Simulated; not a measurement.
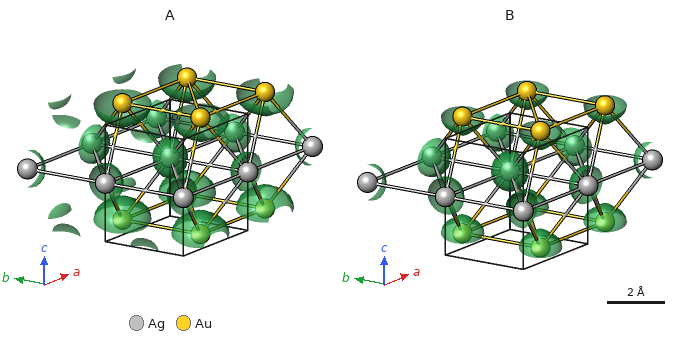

AgAu: densities of the states in two energy windows, as isosurfaces (each at a level of its own) in the conventional cell.

Space group P-6m2; the calculation finds a residual pressure of about −5 GPa at this fixed cell. Spin-orbit coupling, left out here, splits and shifts the levels of such heavy elements, by tenths of an eV up to several eV. The cell comes from a database of computed structures, not from a measurement.

Computed with an electronic-structure code, DFT PBEsol, scalar-relativistic, plane waves, PAW.

Core electrons are frozen (PAW), so the fields are smoothed inside the atomic spheres.

```yaml
crystal:
  lattice:
    - [2.93517, 0.00000, 0.00000]
    - [-1.46758, 2.54193, 0.00000]
    - [0.00000, 0.00000, 4.69691]
  atoms:
    - { symbol: Ag, position: [0.00000, 0.00000, 0.50000] }
    - { symbol: Au, position: [0.66667, 0.33333, 0.00000] }
```

The windows, about the Fermi level, are −8.9 to −5.9 eV and −0.25 to +0.25 eV. Which panel shows which?

Panel A: −0.25 to +0.25 eV, the states at the Fermi level, mainly Ag 5s (35 %), Au 6s (35 %) and Au 5d (25 %).
Panel B: −8.9 to −5.9 eV, the lower third of the occupied valence band, mainly Au 5d (35 %), Ag 4d (35 %) and Au 6s (20 %).
The characters are Löwdin shares on a minimal set of atomic orbitals.

The run took 16 s on 1 thread of Arm Neoverse N1, on a shared host, peak memory 0.39 GiB.
